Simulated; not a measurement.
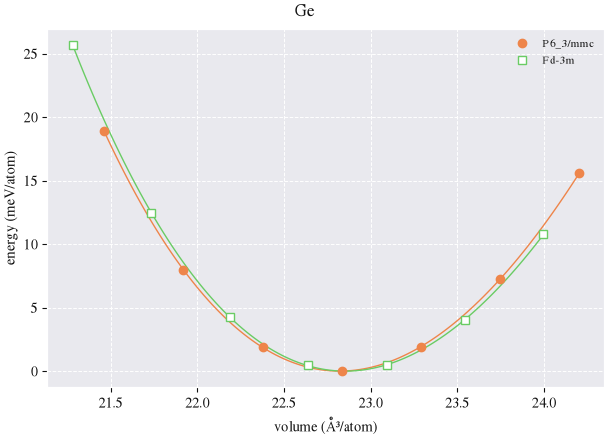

Caption: Energy against volume, with one curve for each structure, for Ge. Each energy curve has its own zero, so the curves don't rank the structures.

Settings that differ: P6_3/mmc: k mesh 8×8×4; Fd-3m: k mesh 8×8×8.

The fitted equilibrium volumes, smallest first, are P6_3/mmc 22.821, Fd-3m 22.854 Å³/atom. The fitted bulk moduli, smallest first, are Fd-3m 66.2, P6_3/mmc 66.6 GPa.

Calculation: plane-wave DFT, no spin polarisation; energies at scaled volumes of the given cell, shape and fractions fixed, counted from the fit's minimum, third-order Birch-Murnaghan fit. Level: PBEsol.

```
       setting        value
   occupations  Fermi–Dirac
smearing width      0.05 eV
    potentials   built-in PAW
   wave cutoff       420 eV
density cutoff      1680 eV
```

Caveats: the atomic fractions, and in a volume scan the shape, are frozen while scaling, which makes layered, chain and framework solids too stiff.

Cost: of two timed runs behind this (PBEsol equation of state; inputs of 2 to 4 atoms), the shorter took 16 s of wall time and the longer 32 s, on 1 to 2 threads of Intel Xeon at 2.3 GHz or Intel Xeon at 2.5 GHz (Skylake/Cascade Lake). The hosts were shared, so the times are rough. The program was a development build.
